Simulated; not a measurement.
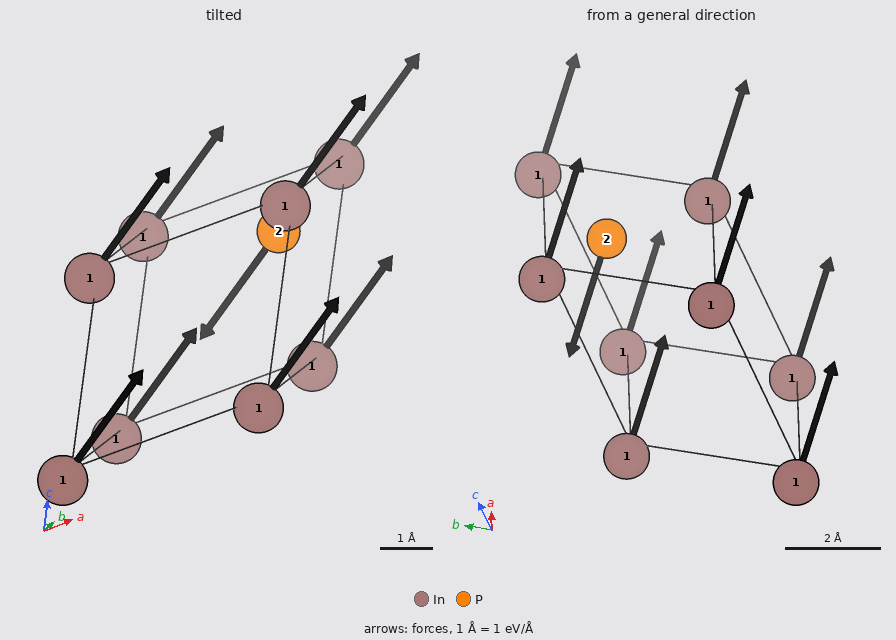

The figure gives a spheres-only picture of the atoms, viewed slightly off an axis and from a general direction. The parallelepiped is the simulation cell. The arrows are the computed forces on the atoms.

System: InP. Theory: DFT r2SCAN, scalar-relativistic, plane waves, PAW. Numerical settings: a 500 eV plane-wave basis, k-points on an 8×8×8 grid, Gaussian smearing of 0.2 eV, no spin polarisation.

**Judging by the arrows, is the geometry relaxed?**

No. The atoms still feel forces of up to about 2.3 eV/Å, far above a usual threshold of 0.01 to 0.03 eV/Å.

**Where does the largest force act?**

In1 and P2, about 2.3 eV/Å.

The structure comes from a structure as deposited in the Crystallography Open Database. The cell was then strained or its atoms displaced on purpose. The program was used for an electronic-structure calculation on it.

Cost: the r2SCAN single point behind this (2 atoms in its input) took 4.9 s (wall time) on one thread of AMD EPYC 9R45 (Zen 5), with a peak memory of 0.6 GiB. The host was shared, so the time is rough. The program was a development build.
